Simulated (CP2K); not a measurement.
**A series of single points on Cs**

System: Cs (1 atom in the cell).
Method: Kohn-Sham DFT of a periodic cell, PBE, GTH-PBE with UZH-TZVP basis, no spin polarisation (CP2K 2026.2).

The 6 runs differ only in the geometry, by an even scaling of the cell at fixed fractional positions. The structure derives from a Materials Project entry.

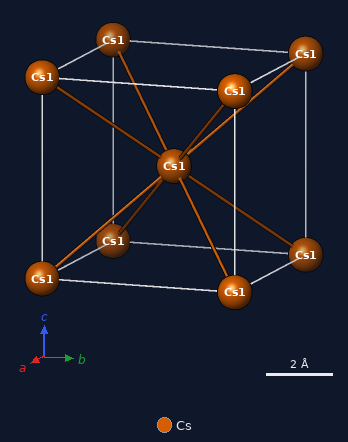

Figure 1. The structure of run 4 (ball-and-stick view of the cell 2 times as large as that of the calculation, set on its symmetry axes, seen slightly off an axis; atoms are numbered from 1 in the order of the input).

### Input of run 4
```
&GLOBAL
  PROJECT cs_eos
  RUN_TYPE ENERGY_FORCE
  PRINT_LEVEL LOW
&END GLOBAL
&FORCE_EVAL
  METHOD QS
  STRESS_TENSOR ANALYTICAL
  &DFT
    BASIS_SET_FILE_NAME BASIS_MOLOPT_UZH
    POTENTIAL_FILE_NAME POTENTIAL_UZH
    WFN_RESTART_FILE_NAME previous-RESTART.kp
    &MGRID
      CUTOFF 450
      REL_CUTOFF 60
      NGRIDS 5
    &END MGRID
    &QS
      METHOD GPW
      EPS_DEFAULT 1.0E-10
    &END QS
    &KPOINTS
      SCHEME MONKHORST-PACK 6 6 6
      GAMMA_CENTERED T
      SYMMETRY T
      SYMMETRY_BACKEND SPGLIB
    &END KPOINTS
    &SCF
      SCF_GUESS RESTART
      EPS_SCF 1.0E-6
      MAX_SCF 100
      ADDED_MOS 8
      CHOLESKY OFF
      EPS_EIGVAL 1.0E-7
      &DIAGONALIZATION ON
        ALGORITHM STANDARD
      &END DIAGONALIZATION
      &MIXING ON
        METHOD BROYDEN_MIXING
        ALPHA 0.4
        BETA 1.5
        NBUFFER 8
      &END MIXING
      &SMEAR ON
        METHOD FERMI_DIRAC
        ELECTRONIC_TEMPERATURE 580.23
      &END SMEAR
    &END SCF
    &XC
      &XC_FUNCTIONAL PBE
      &END XC_FUNCTIONAL
    &END XC
    &PRINT
      &KPOINTS ON
      &END KPOINTS
      &MULLIKEN ON
      &END MULLIKEN
      &MO ON
        ENERGIES T
        OCCUPATION_NUMBERS T
        &EACH
          QS_SCF 0
        &END EACH
        ADD_LAST NUMERIC
      &END MO
    &END PRINT
  &END DFT
  &SUBSYS
    &CELL
      A 5.4545466503 0.0000000000 0.0000000000
      B -1.8181822167 5.1425958997 0.0000000000
      C -1.8181822167 -2.5712979498 4.4536186905
      PERIODIC XYZ
    &END CELL
    &COORD
      SCALED
      Cs  0.0000000000 0.0000000000 0.0000000000
    &END COORD
    &KIND Cs
      BASIS_SET TZVP-MOLOPT-PBE-GTH-q9
      POTENTIAL GTH-PBE-q9
    &END KIND
    &PRINT
      &ATOMIC_COORDINATES ON
      &END ATOMIC_COORDINATES
      &CELL ON
      &END CELL
    &END PRINT
  &END SUBSYS
  &PRINT
    &FORCES ON
    &END FORCES
    &STRESS_TENSOR ON
    &END STRESS_TENSOR
  &END PRINT
&END FORCE_EVAL
```

Command:
```bash
OMP_NUM_THREADS=1 cp2k.psmp -i cs_eos.inp -o cs_eos.out
```

Lattice vectors (Å) and fractional positions of run 4:
```
   5.454547    0.000000    0.000000
  -1.818182    5.142596    0.000000
  -1.818182   -2.571298    4.453619
Cs  0.000000  0.000000  0.000000
```

Run 3 differs from it as follows:
```diff
-      A 5.4545466503 0.0000000000 0.0000000000
-      B -1.8181822167 5.1425958997 0.0000000000
-      C -1.8181822167 -2.5712979498 4.4536186905
+      A 5.3822924916 0.0000000000 0.0000000000
+      B -1.7940974972 5.0744740256 0.0000000000
+      C -1.7940974972 -2.5372370128 4.3946234170
```

### Results, with one run withheld

| run | volume per atom (Å³) | free energy per atom, from the lowest run given (meV) | pressure (GPa) |
| --- | --- | --- | --- |
| 1 | 115.128 | 0.44 | 0.05 |
| 2 | 117.578 | 0.00 | 0.01 |
| 3 | 120.027 | ? | ? |
| 4 | 124.926 | 2.33 | −0.10 |
| 5 | 127.376 | 4.16 | −0.13 |
| 6 | 129.825 | 6.43 | −0.16 |

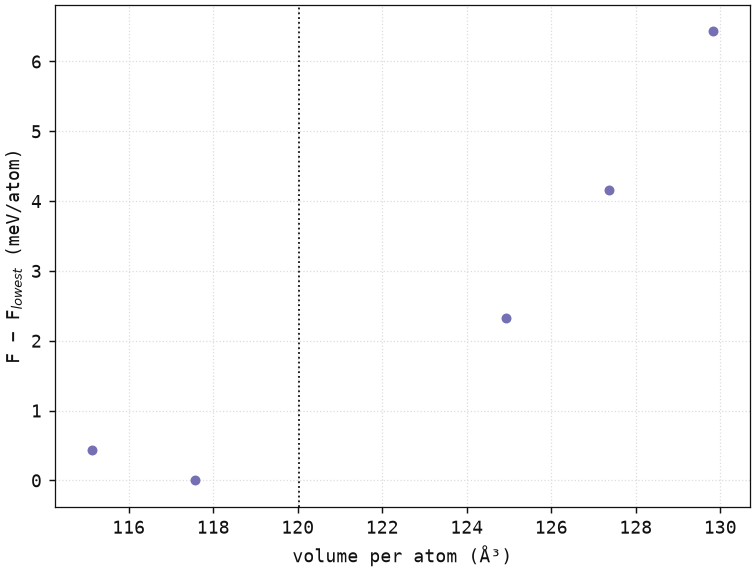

Figure 2. Free energy per atom of the runs given; the dotted line marks run 3.

What should run 3 give?

A cubic polynomial in V^(−2/3) (the Birch–Murnaghan form), fitted to the 5 runs given, misses them by under 0.01 meV per atom. With x = V^(−2/3) − 0.04049 Å⁻², it reads F = 1.1164 − 2096.1 x + 9.8281e+05 x² − 6.967e+06 x³ (meV per atom). At run 3 it gives 0.20 meV per atom, and the run itself gives 0.20. The slope of the fit gives a pressure −dF/dV of −0.03 GPa there, and the run prints −0.03 GPa. The fit has its minimum at 117.991 Å³ per atom, where V d²F/dV² gives 2 GPa: the bulk modulus at this level, since symmetry fixes the shape and the positions.

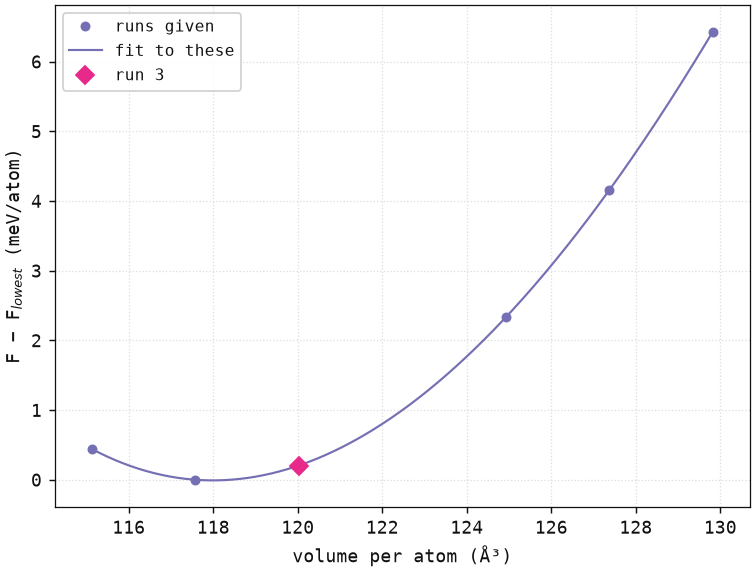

Figure 3. The fit and the withheld run.

### Some lines of the output (run 3)
```
[...]
 CELL| Volume [angstrom^3]:                                           120.027288
 CELL_REF| Volume [angstrom^3]:                                       120.027288
                        Smear method:                                FERMI_DIRAC
  Step     Update method      Time    Convergence         Total energy    Change
  Fermi energy:                                                 0.05778316557445
  Total energy:                                               -20.12211285818756
  Total energy (extrapolated to T->0):                        -20.12178232242571
 MO| E(Fermi):            0.057783 a.u.          1.572360 eV
```

Time and hardware: 6 timed runs behind this (PBE single point) took 12 to 14 s of wall time each (median 13 s), on one thread of Intel Xeon Platinum 8488C (Sapphire Rapids). The hosts were shared with other jobs.
